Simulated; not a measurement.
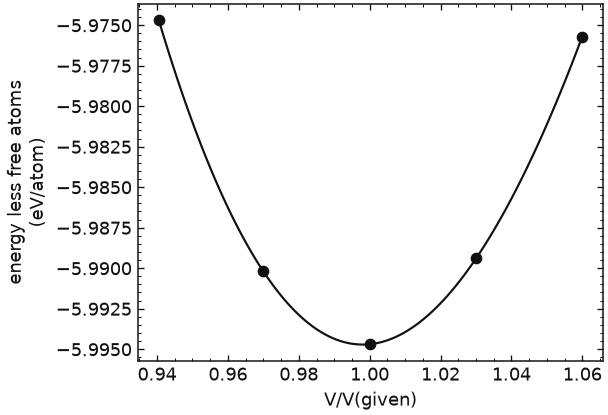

The plot gives the computed energy less free atoms against V/V(given).

Computed with an electronic-structure code: periodic Kohn-Sham DFT of a crystal at fixed atoms, scaled to the stated factor times the given cell; pressure positive in compression, energy less spherical unpolarised free atoms. Level: PBE.

Question: For which of these solids was it computed?
A. ScAs, Fm-3m (No. 225), 20.6 Å³/atom
B. SrTe, Fm-3m (No. 225), 37.9 Å³/atom
C. Sb, R-3m (No. 166), 30.0 Å³/atom

Answer: A, ScAs: energy less free atoms from −5.9947 eV/atom to −5.9747 eV/atom, V0 20.61 Å³/atom, B0 84.8 GPa. The others give: Sb, energy less free atoms from −4.1301 eV/atom to −4.0689 eV/atom; SrTe, energy less free atoms from −4.1223 eV/atom to −4.1118 eV/atom, V0 37.9 Å³/atom, B0 32.4 GPa.

For Sb, limits of the calculation: no spin-orbit coupling on heavy atoms; small gap, it may come from the mesh; the volumes run don't bracket the minimum of the energy, so any equilibrium value is extrapolated; the atomic fractions, and in a volume scan the shape, are frozen while scaling, which makes layered, chain and framework solids too stiff.

For SrTe, limits of the calculation: no spin-orbit coupling on heavy atoms.

Run times: 14 timed runs behind this (inputs of 2 atoms) took 9.9 to 43 s of wall time each (median 24 s), on one thread (processor not recorded). Launch command: `dft run input.yaml --threads 1 --pin off --max-ram 2048MiB --backend cpu --events-out ev --progress --plain --runs-dir out`. The program was a development build.
